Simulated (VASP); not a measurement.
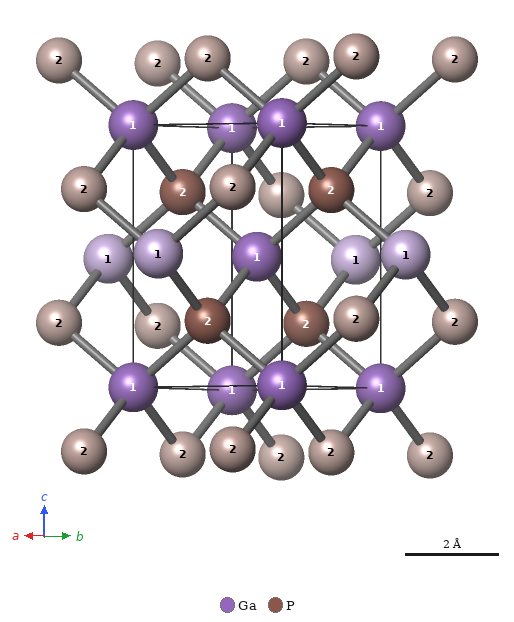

**Figure 1.** The starting structure (ball-and-stick view of the cell 2 times as large as that of the calculation, set on its symmetry axes, seen at an oblique angle; neighbours outside the cell are drawn fainter; atoms are numbered from 1 in the order of the input). Near neighbours in the crystal (not all of them lie inside the picture): Ga has 4 P at 2.39 Å; P has 4 Ga at 2.39 Å.

**GaP: geometry relaxation**

GaP (I-4m2, 2 atoms in the cell), computed with Kohn-Sham DFT of a periodic cell, PBE, VASP PAW PBE potentials, recommended, no spin polarisation (VASP 6.6.1).

The structure derives from an entry of the Crystallography Open Database. It belongs to a series of runs on one base structure; here: strain = 0.04.

INCAR
```
ALGO = Fast ; EDIFF = 1E-7
EDIFFG = -0.01 ; ENCUT = 520
GGA = PE ; IBRION = 2
ISIF = 2 ; ISMEAR = -1
LASPH = True ; LCHARG = False
LREAL = False ; LWAVE = False
NELM = 60 ; NSW = 60
PREC = Accurate ; SIGMA = 0.05
```

KPOINTS
```
k-points
0
Gamma
  8 8 8
```

POSCAR
```
GaP
1.0
    0.0000000000      2.7252500000      2.7252500000
    2.8342600000      0.0000000000      2.7252500000
    2.8342600000      2.7252500000      0.0000000000
Ga P
1 1
Direct
    0.0000000000      0.0000000000      0.0000000000
    0.7500000000      0.7500000000      0.7500000000
```

Run as:
```bash
cat potpaw_PBE.64/Ga_d/POTCAR potpaw_PBE.64/P/POTCAR > POTCAR
mpirun -np 1 vasp_std > vasp.out
```

OSZICAR
```
N       E                     dE             d eps       ncg     rms          rms(c)
DAV:   1     0.793817502673E+02    0.79382E+02   -0.92852E+03  1566   0.195E+03
DAV:   2    -0.309089141265E+01   -0.82473E+02   -0.79505E+02  1674   0.326E+02
DAV:   3    -0.926009383999E+01   -0.61692E+01   -0.61156E+01  1959   0.754E+01
DAV:   4    -0.937131108067E+01   -0.11122E+00   -0.11114E+00  1925   0.108E+01
DAV:   5    -0.937371197938E+01   -0.24009E-02   -0.24006E-02  1955   0.132E+00    0.407E+00
RMM:   6    -0.913624122192E+01    0.23747E+00   -0.35921E-01  1734   0.557E+00    0.253E+00
RMM:   7    -0.911416653431E+01    0.22075E-01   -0.17423E-01  1632   0.216E+00    0.112E+00
RMM:   8    -0.911385468156E+01    0.31185E-03   -0.21336E-02  1801   0.174E+00    0.167E-01
RMM:   9    -0.911435732657E+01   -0.50265E-03   -0.57564E-03  1847   0.804E-01    0.636E-02
RMM:  10    -0.911453938561E+01   -0.18206E-03   -0.93055E-04  2061   0.317E-01    0.336E-02
RMM:  11    -0.911457561487E+01   -0.36229E-04   -0.20492E-04  1862   0.134E-01    0.905E-03
RMM:  12    -0.911458018505E+01   -0.45702E-05   -0.50862E-05  2025   0.670E-02    0.485E-03
RMM:  13    -0.911458094976E+01   -0.76472E-06   -0.73531E-06  2044   0.304E-02    0.145E-03
RMM:  14    -0.911458132319E+01   -0.37342E-06   -0.23922E-06  1881   0.148E-02    0.174E-03
RMM:  15    -0.911458135318E+01   -0.29997E-07   -0.47752E-07  1366   0.778E-03
   1 F= -.91145814E+01 E0= -.91145813E+01  d E =-.911458E+01
```

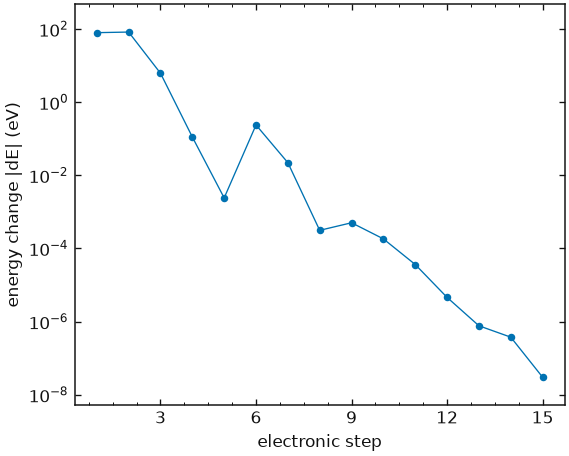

**Figure 2.** Convergence of the self-consistent field: energy change |dE| against the electronic step. It takes 15 electronic steps. The density is held fixed in the first few steps, and dE rises again when its update begins.

Parts of OUTCAR
```
EDIFF = 1E-7
   EDIFFG = -0.01
   ENCUT = 520
   GGA = PE
   IBRION = 2
   ISIF = 2
   ISMEAR = -1
   LASPH = True
   LREAL = False
   NELM = 60
   NSW = 60
   PREC = Accurate

 ion  position               nearest neighbor table
   1  0.000  0.000  0.000-   2 2.39   2 2.39   2 2.39   2 2.39
   2  0.750  0.750  0.750-   1 2.39   1 2.39   1 2.39   1 2.39

  LATTYP: Found a body centered tetragonal cell.
 ALAT       =     3.8540855109
 C/A-ratio  =     1.4707821049

  Lattice vectors:

 A1 = (   2.8342600000,   0.0000000000,   2.7252500000)
 A2 = (   2.8342600000,   0.0000000000,  -2.7252500000)
 A3 = (  -2.8342600000,   2.7252500000,   0.0000000000)

Analysis of symmetry for initial positions (statically):
=====================================================================
 Subroutine PRICEL returns:
 Original cell was already a primitive cell.

 Routine SETGRP: Setting up the symmetry group for a
 body centered tetragonal supercell.

 Subroutine GETGRP returns: Found  8 space group operations
 (whereof  8 operations were pure point group operations)
 out of a pool of 16 trial point group operations.

The static configuration has the point symmetry D_2d.

Analysis of symmetry for dynamics (positions and initial velocities):
=====================================================================
 Subroutine PRICEL returns:
 Original cell was already a primitive cell.

 Routine SETGRP: Setting up the symmetry group for a
 body centered tetragonal supercell.

 Subroutine GETGRP returns: Found  8 space group operations
 (whereof  8 operations were pure point group operations)
 out of a pool of 16 trial point group operations.

The dynamic configuration has the point symmetry D_2d.

 Subroutine INISYM returns: Found  8 space group operations
 (whereof  8 operations are pure point group operations),
 and found     1 'primitive' translations

----------------------------------------------------------------------------------------

                                     Primitive cell

  volume of cell :      42.1000

  direct lattice vectors                    reciprocal lattice vectors
     0.000000000  2.725250000  2.725250000    -0.176412891  0.183469406  0.183469406
     2.834260000  0.000000000  2.725250000     0.176412891 -0.183469406  0.183469406
     2.834260000  2.725250000  0.000000000     0.176412891  0.183469406 -0.183469406

  length of vectors
     3.854085511  3.931922851  3.931922851     0.313757158  0.313757158  0.313757158

  position of ions in fractional coordinates (direct lattice)
     0.000000000  0.000000000  0.000000000
     0.750000000  0.750000000  0.750000000

  ion indices of the primitive-cell ions
   primitive index   ion index
                 1           1
                 2           2

----------------------------------------------------------------------------------------

 KPOINTS: k-points

Automatic generation of k-mesh.
 Grid dimensions read from file:
 generate k-points for:    8    8    8

 Generating k-lattice:

  Cartesian coordinates                     Fractional coordinates (reciprocal lattice)
    -0.022051611  0.022933676  0.022933676     0.125000000  0.000000000  0.000000000
     0.022051611 -0.022933676  0.022933676     0.000000000  0.125000000  0.000000000
     0.022051611  0.022933676 -0.022933676     0.000000000  0.000000000  0.125000000

  Length of vectors
     0.039219645  0.039219645  0.039219645

  Shift w.r.t. Gamma in fractional coordinates (k-lattice)
     0.000000000  0.000000000  0.000000000

 Subroutine IBZKPT returns following result:
 ===========================================

 Found     59 irreducible k-points:

 Following reciprocal coordinates:
            Coordinates               Weight
  0.000000  0.000000  0.000000      1.000000
  0.125000 -0.000000 -0.000000      8.000000
  0.250000 -0.000000 -0.000000      8.000000
  0.375000 -0.000000 -0.000000      8.000000
  0.500000 -0.000000 -0.000000      4.000000
  0.125000  0.125000  0.000000      4.000000
  0.250000  0.125000 -0.000000     16.000000
  0.375000  0.125000 -0.000000     16.000000
  0.500000  0.125000 -0.000000     16.000000
 -0.375000  0.125000  0.000000     16.000000
 -0.250000  0.125000  0.000000     16.000000
 -0.125000  0.125000  0.000000      8.000000
  0.250000  0.250000  0.000000      4.000000
  0.375000  0.250000 -0.000000     16.000000
  0.500000  0.250000 -0.000000     16.000000
 -0.375000  0.250000  0.000000     16.000000
 -0.250000  0.250000  0.000000      8.000000
  0.375000  0.375000  0.000000      4.000000
  0.500000  0.375000  0.000000     16.000000
 -0.375000  0.375000  0.000000      8.000000
  0.500000  0.500000  0.000000      2.000000
  0.000000  0.125000  0.125000      2.000000
  0.250000  0.125000  0.125000      4.000000
  0.375000  0.125000  0.125000      8.000000
 [... further k-points ...]
   k-points           NKPTS =     59   k-points in BZ     NKDIM =     59   number of bands    NBANDS=     13
   number of dos      NEDOS =    301   number of ions     NIONS =      2
   total plane-waves  NPLWV =  27000
   dimension x,y,z NGX =    30 NGY =   30 NGZ =   30
   dimension x,y,z NGXF=    60 NGYF=   60 NGZF=   60
   ions per type =               1   1
   NGX,Y,Z   is equivalent  to a cutoff of  12.94, 12.68, 12.68 a.u.
   NGXF,Y,Z  is equivalent  to a cutoff of  25.88, 25.37, 25.37 a.u.
 SYSTEM =  unknown system
   PREC   = accura    normal or accurate (medium, high low for compatibility)
   ISTART =      0    job   : 0-new  1-cont  2-samecut
   ICHARG =      2    charge: 1-file 2-atom 10-const
   ISPIN  =      1    spin polarized calculation?
   LNONCOLLINEAR =      F non collinear calculations
   LSORBIT =      F    spin-orbit coupling
   LASPH  =      T    aspherical Exc in radial PAW
   ENCUT  =  520.0 eV  38.22 Ry    6.18 a.u.   7.17  7.31  7.31*2*pi/ulx,y,z
   NELM   =     60;   NELMIN=  2; NELMDL= -5     # of ELM steps
   EDIFF  = 0.1E-06   stopping-criterion for ELM
   LREAL  =      F    real-space projection
   EDIFFG = -.1E-01   stopping-criterion for IOM
   NSW    =     60    number of steps for IOM
   IBRION =      2    ionic relax: 0-MD 1-quasi-New 2-CG
   NFREE  =      1    steps in history (QN), initial steepest desc. (CG)
   ISIF   =      2    stress and relaxation
   ISYM   =      2    0-nonsym 1-usesym 2-fastsym
   POTIM  = 0.5000    time-step for ionic-motion
   TEBEG  =    0.0;   TEEND  =   0.0 temperature during run
   PSTRESS=    0.0 pullay stress
   NELECT =      18.0000    total number of electrons
   NUPDOWN=      -1.0000    fix difference up-down
   EMIN   =  10.00;   EMAX   =-10.00  energy-range for DOS
   EFERMI =   0.00;   METHOD = LEGACY
   ISMEAR =    -1;   SIGMA  =   0.05  broadening in eV -4-tet -1-fermi 0-gaus
   EFERMI_NEDOS =   21; number of points for ismear=-14 and -15
   IALGO  =     68    algorithm
   IMIX   =      4    mixing-type and parameters
     AMIX     =   0.40;   BMIX     =  1.00
     AMIX_MAG =   1.60;   BMIX_MAG =  1.00
  volume/ion in A,a.u.               =      21.05       142.05
  Fermi-wavevector in a.u.,A,eV,Ry     =   1.233308  2.330614 20.695122  1.521049
  Thomas-Fermi vector in A             =   2.368043
   LORBIT       =      0    0 simple, 1 ext, 2 COOP (PROOUT), +10 PAW based schemes
   GGA     = PE    functional components
   LHFCALC =     F    Hartree Fock is set to
   AEXX    =    0.0000 exact exchange contribution
   IVDW    =     0    specifies the selected vdW correction
   LEPSILON=     F    determine dielectric tensor
   LRPA    =     F    only Hartree local field effects (RPA)
 conjugate gradient relaxation of ions
 non-spin polarized calculation
 RMM-DIIS sequential band-by-band and
  energy-cutoff  :      520.00
  volume of cell :       42.10
 maximum number of plane-waves:      1154
 NGX is ok and might be reduce to    30
   NGX = 15   NGY = 15   NGZ = 15

 number of electron      18.0000002 magnetization

 Free energy of the ion-electron system (eV)
  ---------------------------------------------------
  ext. energy  EPLUGINS =         0.00000000
  ---------------------------------------------------
  free energy    TOTEN  =        -9.11458135 eV

  energy without entropy =       -9.11458134  energy(sigma->0) =       -9.11458135

 E-fermi :   5.0286     XC(G=0):  -9.6569     alpha+bet :-10.4544

 val. band max:        4.3366275525   @ k =   0.0000   0.0000   0.0000
 cond. band min:       5.7518895520   @ k =   0.0000   0.0000   0.0000
 fundamental gap:      1.4152619995
 Fermi energy:         5.0286342299

 k-point     1 :       0.0000    0.0000    0.0000
  band No.  band energies     occupation
      1     -10.2397      2.00000
      2     -10.2275      2.00000
      3     -10.2275      2.00000
      4     -10.1473      2.00000
      5     -10.1406      2.00000
      6      -7.9397      2.00000
      7       4.1094      2.00000
      8       4.3366      2.00000
      9       4.3366      2.00000
     10       5.7519      0.00000
     11       8.1382      0.00000
     12       8.1382      0.00000
     13       8.2267      0.00000

 k-point     2 :       0.1250   -0.0000   -0.0000
  band No.  band energies     occupation
      1     -10.2447      2.00000
      2     -10.2295      2.00000
      3     -10.2235      2.00000
      4     -10.1476      2.00000
      5     -10.1402      2.00000
      6      -7.7477      2.00000
      7       2.6303      2.00000
      8       3.9590      2.00000
      9       4.1373      2.00000
     10       6.4837      0.00000
     11       8.4518      0.00000
     12       8.4785      0.00000
     13       8.7180      0.00000

 k-point     3 :       0.2500   -0.0000   -0.0000
  band No.  band energies     occupation
      1     -10.2683      2.00000
      2     -10.2222      2.00000
      3     -10.2149      2.00000
      4     -10.1474      2.00000
      5     -10.1380      2.00000
      6      -7.2040      2.00000
      7       0.4699      2.00000
      8       3.5148      2.00000
      9       3.7590      2.00000
     10       6.2625      0.00000
     11       8.9381      0.00000
     12       9.0341      0.00000
     13      10.4227      0.00000

 k-point     4 :       0.3750   -0.0000   -0.0000
  band No.  band energies     occupation
      1     -10.2914      2.00000
      2     -10.2155      2.00000
      3     -10.2084      2.00000
      4     -10.1451      2.00000
      5     -10.1337      2.00000
      6      -6.4515      2.00000
      7      -1.3358      2.00000
      8       3.1684      2.00000
      9       3.4660      2.00000
     10       5.9135      0.00000
     11       8.9562      0.00000
     12       9.1744      0.00000
     13      12.1250      0.00000

 k-point     5 :       0.5000   -0.0000   -0.0000
  band No.  band energies     occupation
      1     -10.3006      2.00000
      2     -10.2134      2.00000
      3     -10.2064      2.00000
      4     -10.1434      2.00000
      5     -10.1312      2.00000
      6      -5.9991      2.00000
      7      -2.1498      2.00000
      8       3.0429      2.00000
      9       3.3608      2.00000
     10       5.7834      0.00000
     11       8.8877      0.00000
     12       9.1340      0.00000
     13      12.4816      0.00000

 [... the levels of 18 k-points are left out ...]

 k-point    24 :       0.3750    0.1250    0.1250
  band No.  band energies     occupation
      1     -10.2812      2.00000
      2     -10.2162      2.00000
      3     -10.2098      2.00000
      4     -10.1508      2.00000
      5     -10.1347      2.00000
      6      -6.7933      2.00000
      7      -0.2488      2.00000
      8       2.1726      2.00000
      9       3.7456      2.00000
     10       7.0653      0.00000
     11       9.0501      0.00000
     12       9.1901      0.00000
     13      10.5000      0.00000

 [... further k-points ...]

------------------------ aborting loop because EDIFF is reached ----------------------------------------

  FORCE on cell =-STRESS in cart. coord.  units (eV):
  Direction    XX          YY          ZZ          XY          YZ          ZX
  --------------------------------------------------------------------------------------
  -------------------------------------------------------------------------------------
  Total       -0.7139699      0.0878966      0.0878966      0.0000000      0.0000000     -0.0000000
  in kB      -27.1711542      3.3450307      3.3450307      0.0000000      0.0000000     -0.0000000
  external PRESSURE =      -6.8270309 kB  Pullay stress =       0.0000000 kB

 VOLUME and BASIS-vectors are now :
 -----------------------------------------------------------------------------
  energy-cutoff  :      520.00
  volume of cell :       42.10
      direct lattice vectors                 reciprocal lattice vectors
     0.000000000  2.725250000  2.725250000    -0.176412891  0.183469406  0.183469406
     2.834260000  0.000000000  2.725250000     0.176412891 -0.183469406  0.183469406
     2.834260000  2.725250000  0.000000000     0.176412891  0.183469406 -0.183469406

 POSITION                                       TOTAL-FORCE (eV/Angst)
 -----------------------------------------------------------------------------------
      0.00000      0.00000      0.00000        -0.000000      0.000000      0.000000
      4.25139      4.08788      4.08788         0.000000     -0.000000     -0.000000
 -----------------------------------------------------------------------------------
    total drift:                               -0.000003     -0.000001     -0.000002

  FREE ENERGIE OF THE ION-ELECTRON SYSTEM (eV)
  ---------------------------------------------------
  free  energy   TOTEN  =        -9.1145813532 eV

  energy  without entropy=       -9.1145813398  energy(sigma->0) =       -9.11458135

 reached required accuracy - stopping structural energy minimisation
```

CONTCAR
```
GaP
   1.00000000000000
     0.0000000000000000    2.7252500000000000    2.7252500000000000
     2.8342600000000000    0.0000000000000000    2.7252500000000000
     2.8342600000000000    2.7252500000000000    0.0000000000000000
  Ga              P
     1     1
Direct
     0.0000000000000000    0.0000000000000000    0.0000000000000000
     0.7500000000000000    0.7500000000000000    0.7500000000000000

  0.00000000E+00  0.00000000E+00  0.00000000E+00
  0.00000000E+00  0.00000000E+00  0.00000000E+00
```

Summary

```tsv
quantity	value
outcome	converged
space group (tolerance 0.01 Å)	I-4m2 (119)
electrons treated	18
free energy	−9.1146 eV
Fermi energy	5.029 eV
gap on the k-point mesh	1.42 eV
pressure	−0.68 GPa
final volume	42.10 Å³
largest force (length of the vector)	under 0.001 eV/Å
hardware	1 thread of Intel Xeon @ 2.50GHz (Skylake/Cascade Lake), 128 GiB of memory available, shared host
wall time	45 s
peak memory	0.18 GiB
```
